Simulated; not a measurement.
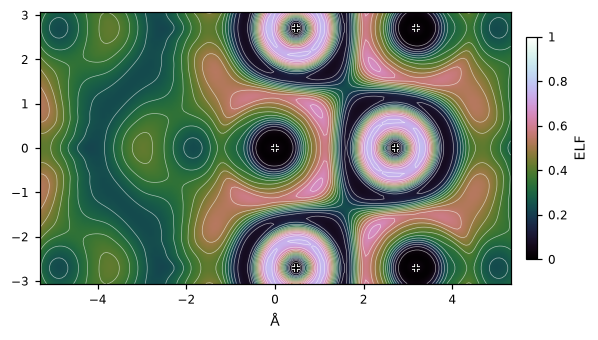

The ELF on a plane through atoms (crosses mark nuclei in the plane).

Level of theory: Kohn-Sham DFT of a periodic cell, r2SCAN, built-in PAW.

Candidates:
A. Li, a = 3.51 Å, b = 3.51 Å, c = 3.51 Å, α = 90.00°, β = 90.00°, γ = 90.00°. Space group Im-3m.
B. ScGe, a = 3.95 Å, b = 9.92 Å, c = 3.72 Å, α = 90.00°, β = 90.00°, γ = 90.00°. Space group Cmcm; a cell that goes back to a database of computed crystals (as listed there, or changed since), not necessarily the ambient phase; computed pressure about 5 GPa in this cell.

Question: Which system is this?

Answer: Candidate B: ScGe on the (101) plane of the conventional cell, which holds Ge and Sc. Sc–Ge (2.71 Å): the ELF is about 0.35 at the midpoint.

Of two timed runs behind this, the shorter took 1.1 s of wall time and the longer 85 s, on 2 threads of Arm Neoverse N1 or Arm Neoverse V1. Among them: r2SCAN cell relaxation, 85 s. The hosts were shared with other jobs. The program was a development build.
